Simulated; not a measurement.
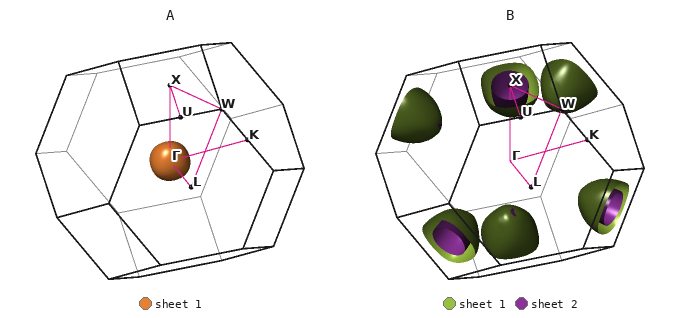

Constant-energy surfaces of Cs₃Sb (space group Fm-3m, No. 225) near its two band edges (0.10 eV into the valence band, 0.30 eV into the conduction band), in unknown order.

The calculation used DFT LDA, scalar-relativistic, plane waves, PAW; levels and slopes on a dense k mesh at the converged density. No spin polarisation. Mesh 22×22×22, interpolated with the band slopes. The geometry was not relaxed. The cell comes from a database of computed structures, not from a measurement.

Masses come from a second pass at points close to the extrema; at the energies drawn a band may no longer be parabolic.

> Which panel shows the holes and which the electrons?

B shows the valence band (holes), A the conduction band (electrons).

> Describe the extrema and the gap.

Valence band (extrema up to 0.10 eV from the edge): three equivalent maxima at X, two bands meeting there. Band 21 forms the valence edge; band 20 meets it there.
Conduction band (extrema up to 0.30 eV from the edge): one minimum at Γ, mass 0.13 mₑ in all directions. Band 22 forms the conduction edge.
The gap is indirect, 0.48 eV at this level of theory (semilocal functionals give gaps that are too small, and can reorder valleys that lie close).

Where one band's surface lies inside another's, the outer one hides all or part of it.

Spin-orbit coupling, left out here, can change the gap, its kind, the place of the band edges and the masses, since the compound holds Cs and Sb.

The run (self-consistency and the dense mesh) took 92 s on 1 thread of Arm Neoverse V1, with other jobs on the host, peak memory 0.99 GiB.
